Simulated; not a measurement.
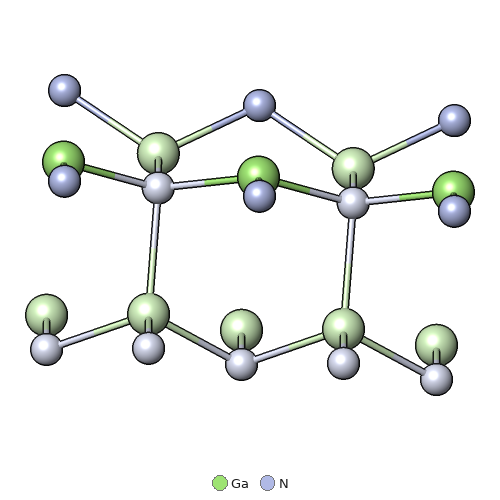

The system is O on a GaN(100) slab cut from the P6_3mc phase, its upper half relaxed before the scan (16 atoms of substrate and one adsorbate in a 2 × 1 cell); the picture shows it without the atoms that are moved over the map. O is moved over the surface cell; relaxed at each place: the height of the adsorbate's atoms; substrate rigid; the origin of the map has the adsorbate above N15. Places are given modulo a cell vector. The map is drawn in real space over the plane of the surface. The scan uses a 6 × 6 grid; 21 points were computed and 12 follow by symmetry. At 3 points there is no value. Places are given in fractions of the 1 × 1 surface cell. All energies are given in eV relative to the lowest grid point. Energies and slopes of some neighbouring points disagree (a jump in structure or state, or too coarse a mesh). The magnetic moment jumps between some neighbouring points. All numbers below come from an electronic-structure code, DFT PBE, scalar-relativistic, plane waves, PAW. Settings: cutoff 420 eV, k-mesh 4×5×1, gaussian smearing 0.05 eV, spin-polarised.

Range: position of O17 along the first surface vector from 0.000 to 0.833; position of O17 along the second surface vector from 0.000 to 0.833.

What landscape does the calculation give?

Answer. The lowest grid point is at (0/6, 1/6) of the cell vectors [nearest 1 N at 1.59 Å]. The highest grid point, a fourfold hollow (Ga–Ga–N–N), (3/6, 4/6) of the cell vectors, lies 2.25 eV above the lowest. At the lowest point the adsorbate has 1 N at 1.59 Å as nearest neighbours, at the highest 1 N at 2.40 Å. Its relaxed height above the top atom is 1.33 Å at the lowest and 1.47 Å at the highest point.

```csv
"second ↓, first →",0/6,1/6,2/6,3/6,4/6,5/6
5/6,0.47,0.60,1.72,–,1.72,0.60
4/6,1.82,1.59,1.86,2.25,1.86,1.59
3/6,1.39,1.32,1.19,–,1.19,1.32
2/6,1.38,1.37,1.44,1.75,1.44,1.37
1/6,0.00,0.35,1.48,–,1.48,0.35
0/6,0.57,0.78,1.47,2.19,1.47,0.78
```

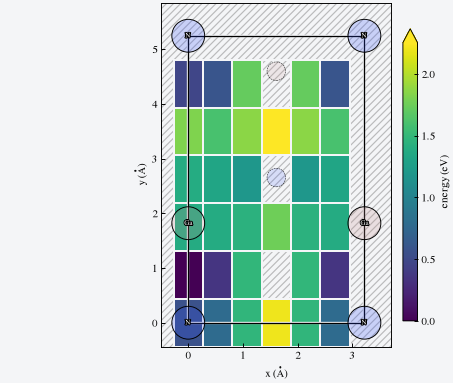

Drawn: one coloured cell a grid point, labelled circles for the atoms of the top layer and small ones for the second layer, the outline of one cell of the plane, one colour for all values above the top of the scale, hatched blanks where no value was computed.

Time for the 21 points that were run: 86 min on 4 threads of Arm Neoverse V2, with other jobs on the host.

PAW datasets: the set soft_1.
